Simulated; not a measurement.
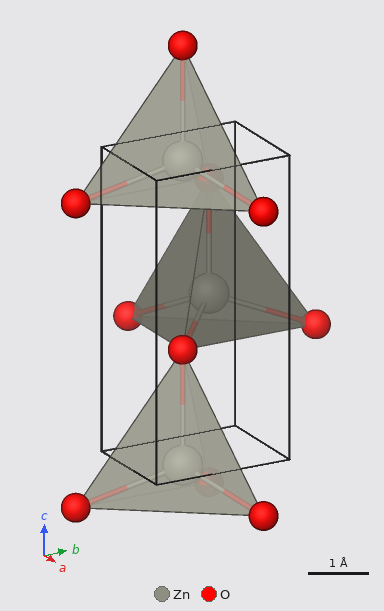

ZnO, wurtzite, space group P6₃mc (No. 186), a = 3.249 Å, b = 3.249 Å, c = 5.206 Å, α = 90.00°, β = 90.00°, γ = 120.00°. The image is a polyhedral drawing of a crystal, viewed slightly off an axis. The parallelepiped is the conventional unit cell. A few atoms beyond the faces are included. This one geometry was run with eight functionals. The cell is a measured structure from the Crystallography Open Database.

Alike in all runs: unnamed code; potentials built-in PAW; cutoff 420 eV; k mesh 5 × 5 × 3 on the run's cell of 4 atoms; occupations fermi-dirac, width 0.05 eV; no spin polarisation; no spin-orbit coupling.

| level | pressure (GPa) | gap (eV) |
| --- | --- | --- |
| PBE0 | 0.3 | 3.22 |
| BLYP | 9.4 | 0.95 |
| RPBE | 9.5 | 0.90 |
| PBEsol | -1.5 | 0.70 |
| LDA | ? | ? |
| HSE06 | 0.5 | 2.53 |
| revPBE | 8.2 | 0.87 |
| PBE | 4.9 | 0.80 |

### What does LDA give?

Pressure -7.1 GPa; gap 0.73 eV. That is the lowest pressure of all.

### Order the levels by the equilibrium volume that these pressures point to, smallest first.

LDA (-7.1 GPa), PBEsol (-1.5 GPa), PBE0 (0.3 GPa), HSE06 (0.5 GPa), PBE (4.9 GPa), revPBE (8.2 GPa), BLYP (9.4 GPa), RPBE (9.5 GPa). A higher pressure at one volume points to a larger equilibrium volume, as long as the bulk moduli are alike; rows a few tenths of a GPa apart can't be told apart.

Gaps are the least found on the k-mesh or band path.

Notes on single rows: PBE0 and HSE06: the k mesh is coarse (spacing up to 0.45 Å⁻¹), so the values aren't converged, least of all with exact exchange; PBE0 and HSE06: the pressure holds a Pulay correction of +0.6 GPa for the finite cutoff; BLYP and LDA: the pressure holds a Pulay correction of +0.9 GPa for the finite cutoff; RPBE, PBEsol, revPBE and PBE: the pressure holds a Pulay correction of +0.7 GPa for the finite cutoff.

Caveat: the k mesh is coarse (spacing up to 0.45 Å⁻¹), so the values aren't converged; rows whose functional differs from that of their potentials carry a shift in pressure and volume, which can reorder them.

Cost: 8 timed runs behind this (inputs of 4 atoms) needed 5.3 s to 3.3 min of wall time each (median 6.7 s), on one thread of Intel Xeon at 2.3 GHz. Among them: PBE band structure, 5.3 s; PBEsol band structure, 5.4 s; BLYP band structure, 5.6 s; LDA band structure, 7.8 s; PBE0 band structure, 3.2 min; HSE06 band structure, 3.3 min. Launch command: `dft run input.yaml --threads 1 --pin off --max-ram 3584MiB --backend cpu --events-out ev --progress --plain --runs-dir out`. Each time covers all that its run computed. The hosts were shared, and the program was a development build.
